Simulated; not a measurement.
# ZrO2 (P4_2/nmc): equation of state with a fit, by script

Where is the equilibrium volume of ZrO2 (P4_2/nmc), and how stiff is it? The task is an equation of state with a fit, for ZrO2 (P4_2/nmc).

All numbers are computed with an electronic-structure code, driven from Python. Level of theory: DFT PBEsol, plane waves, PAW.

### 1 Starting point

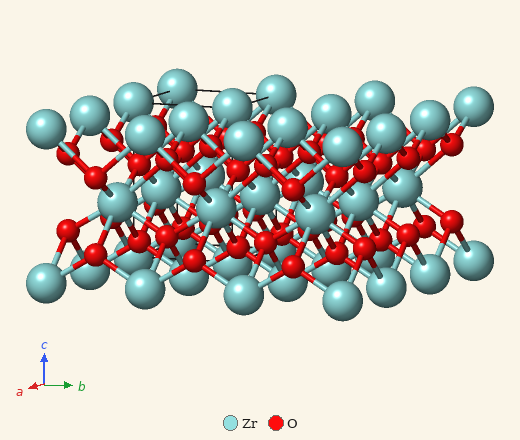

The structure that the script starts from, seen slightly off an axis (zirconium light teal, oxygen red). 3×3×1 cells are drawn. Atoms on cell faces are repeated.

The script holds or builds the structure itself.

### 2 The script

The input, run_eos.py:

```python
"""Bulk modulus of ZrO2 from an E(V) curve."""

import dft as az
from ase.eos import EquationOfState
from ase.units import GPa
import numpy as np

FUNCTIONAL = "PBEsol"
FILLING = "fixed"
CUTOFF_EV = 500
MESH = (6, 6, 4)

VECTORS = np.array([
    [3.5961, 0.0, 0.0],
    [0.0, 3.5961, 0.0],
    [0.0, 0.0, 5.177],
])
SITES = [
    ("Zr", (0.0, 0.0, 0.0)),
    ("Zr", (0.5, 0.5, 0.5)),
    ("O", (0.0, 0.5, 0.203)),
    ("O", (0.0, 0.5, 0.703)),
    ("O", (0.5, 0.0, 0.297)),
    ("O", (0.5, 0.0, 0.797)),
]


def crystal_on(cell):
    crystal = az.Crystal(lattice=az.Lattice.of(cell))
    for symbol, position in SITES:
        crystal = crystal.atom(symbol, position)
    return crystal


def main() -> None:
    # scale the volume, keep shape and fractions
    volumes, energies = [], []
    for scale in np.linspace(0.94, 1.06, 7):
        cell = VECTORS * scale ** (1 / 3)
        base = (
            crystal_on(cell).calculation()
            .functional(FUNCTIONAL)
            .occupations(FILLING)
            .basis(CUTOFF_EV)  # a bare number is in eV
            .kpoints(*MESH)  # sampling of the Brillouin zone
        )
        r = base.run(threads=1, pin="off").report
        volumes.append(abs(np.linalg.det(cell)) / len(SITES))
        energies.append(r["free_energy_ev"] / len(SITES))
        print(f"V = {volumes[-1]:8.4f} A^3/atom  F = {energies[-1]:.5f} eV/atom")

    eos = EquationOfState(volumes, energies, eos="birchmurnaghan")
    v0, e0, bulk = eos.fit()
    print(f"V0 = {v0:.4f} A^3/atom, E0 = {e0:.5f} eV/atom, B = {bulk / GPa:.1f} GPa")
    eos.plot("eos.png")


if __name__ == "__main__":
    main()
```

### 3 The input behind the calls

The engine receives this input (first run):

```yaml
crystal:
  lattice:
    - [3.5226896055520305, 0.0, 0.0]
    - [0.0, 3.5226896055520305, 0.0]
    - [0.0, 0.0, 5.071317284820462]
  atoms:
    - { symbol: Zr, position: [0.0, 0.0, 0.0] }
    - { symbol: Zr, position: [0.5, 0.5, 0.5] }
    - { symbol: O, position: [0.0, 0.5, 0.203] }
    - { symbol: O, position: [0.0, 0.5, 0.703] }
    - { symbol: O, position: [0.5, 0.0, 0.297] }
    - { symbol: O, position: [0.5, 0.0, 0.797] }
basis:
  ecutwfc: 500.0
kpoints:
  mp_grid:
    grid: [6, 6, 4]
hamiltonian:
  xc: pbesol
scf:
  occupations:
    method: fixed
```

### 4 Launch

Started as:

```console
$ python run_eos.py
```

The log of the run:

```text
V =  10.4886 A^3/atom  F = -1751.87590 eV/atom
V =  10.7118 A^3/atom  F = -1751.89217 eV/atom
V =  10.9349 A^3/atom  F = -1751.90022 eV/atom
V =  11.1581 A^3/atom  F = -1751.90087 eV/atom
V =  11.3813 A^3/atom  F = -1751.89486 eV/atom
V =  11.6044 A^3/atom  F = -1751.88286 eV/atom
V =  11.8276 A^3/atom  F = -1751.86545 eV/atom
V0 = 11.0664 A^3/atom, E0 = -1751.90145 eV/atom, B = 247.3 GPa
```

Wall time 27 s (1 thread of Arm Neoverse V1, shared host); peak memory 0.42 GiB.

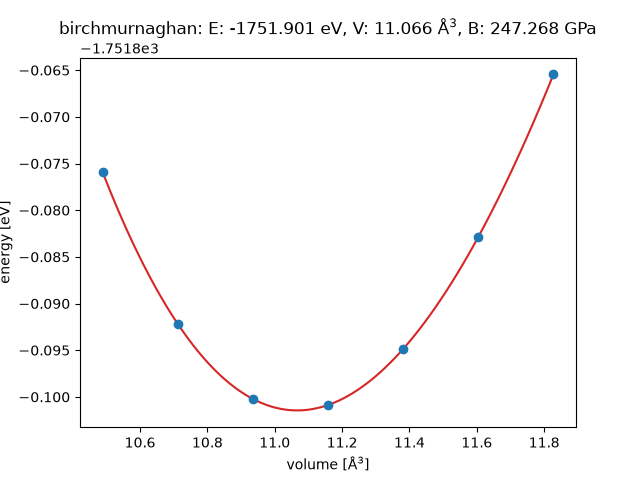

The script's own figure, eos.png.

### 5 Inputs of later runs

The engine's inputs for some of the other runs:

Run 2, against run 1:

```diff
@@ -3,3 +3,3 @@
-    - [3.5226896055520305, 0.0, 0.0]
-    - [0.0, 3.5226896055520305, 0.0]
-    - [0.0, 0.0, 5.071317284820462]
+    - [3.547498096199921, 0.0, 0.0]
+    - [0.0, 3.547498096199921, 0.0]
+    - [0.0, 0.0, 5.107031963523537]
```

Run 3, against run 1:

```diff
@@ -3,3 +3,3 @@
-    - [3.5226896055520305, 0.0, 0.0]
-    - [0.0, 3.5226896055520305, 0.0]
-    - [0.0, 0.0, 5.071317284820462]
+    - [3.571964373450688, 0.0, 0.0]
+    - [0.0, 3.571964373450688, 0.0]
+    - [0.0, 0.0, 5.142253986639473]
```

Run 7, against run 1:

```diff
@@ -3,3 +3,3 @@
-    - [3.5226896055520305, 0.0, 0.0]
-    - [0.0, 3.5226896055520305, 0.0]
-    - [0.0, 0.0, 5.071317284820462]
+    - [3.6666296707125317, 0.0, 0.0]
+    - [0.0, 3.6666296707125317, 0.0]
+    - [0.0, 0.0, 5.278535581679813]
```

### 6 What each run gave

The 7 runs, in the order started:

```
run  volume (Å³/atom)  energy from run 4 (meV/atom)  gap on the mesh (eV)  SCF cycles  CPU time (s)
  1            10.489                         24.97                  4.13           6           3.2
  2            10.712                          8.70                  4.07           6           3.2
  3            10.935                          0.65                  4.02           6           3.4
  4            11.158                          0.00                  3.96           6           3.6
  5            11.381                          6.01                  3.90           6           3.6
  6            11.604                         18.01                  3.84           6           3.7
  7            11.828                         35.42                  3.77           6           3.7
```

### 7 Results

| quantity | value |
| --- | --- |
| runs compared | 7 |
| range of energy | 35.42 meV/atom |
| lowest point, volume (Å³/atom) | 11.158 |
| equilibrium volume (fit) | 11.07 Å³/atom |
| bulk modulus (fit) | 247 GPa |

A third-order Birch-Murnaghan fit through the 7 points has its minimum at 11.07 Å³ an atom, 0.8 % below the typed cell, with a bulk modulus of 247 GPa and dB/dP = 4.2. From that minimum the energy rises by 25.5 meV an atom on the compressed side and 36.0 meV on the expanded side. What to keep in mind:
- Spin is left out of this run.
- Shape and fractional positions are held along the curve, so the bulk modulus is an upper value where they are free to relax.
